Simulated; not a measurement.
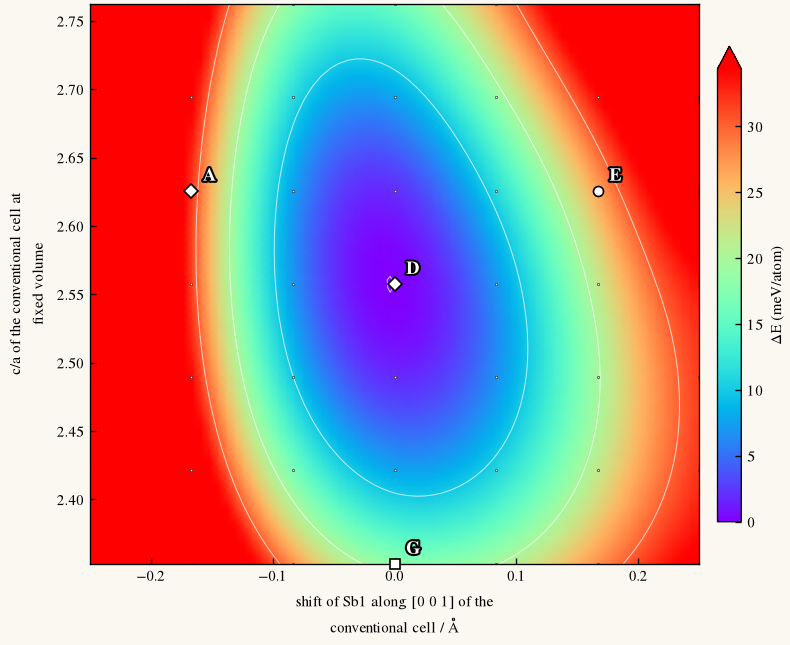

BiSb (R3m, No. 160; 2 atoms in the cell). 
- The energy is mapped over a free internal coordinate and the cell.
- First axis: shift of Sb1 along [0 0 1] of the conventional cell, Cartesian (0 0 −1), its symmetry partners moved as symmetry demands (measured in the relaxed cell). Second axis: c/a of the conventional cell at fixed volume.
- Nothing is relaxed (all other coordinates fixed).
- Grid: 7 × 7 points.
- Points are written as (first, second).
- All energies are given in meV/atom relative to the lowest grid point.
- The band gap closes in part of the range.
- All numbers below come from DFT LDA, scalar-relativistic, plane waves, PAW. Settings: cutoff 420 eV, k-mesh 9×9×9, gaussian smearing 0.03 eV, no spin polarisation.

The picture shows a smooth colour map with a few white contour lines, dots at the grid points, one colour for all values above the top of the scale, lettered points. Between grid points the surface is interpolated.

What kind of point is each of A, D, E: minimum, saddle, maximum or slope?

Answer. A: on a slope; D: minimum; E: on a slope. (In these two coordinates alone; a stationary point may lie a little off the grid point.)

Rank the lettered points by energy, lowest first.

Answer. D (0 meV/atom), G (18 meV/atom), E (27 meV/atom), A (32 meV/atom).

The run behind this (2 atoms in its input) needed 10 min (wall time) on one thread of Arm Neoverse V1. The command was `dft run input.yaml --threads 1 --pin off --max-ram 2048MiB --backend cpu --events-out ev --progress --plain --runs-dir out`. The host was shared with other jobs. The program was a development build.
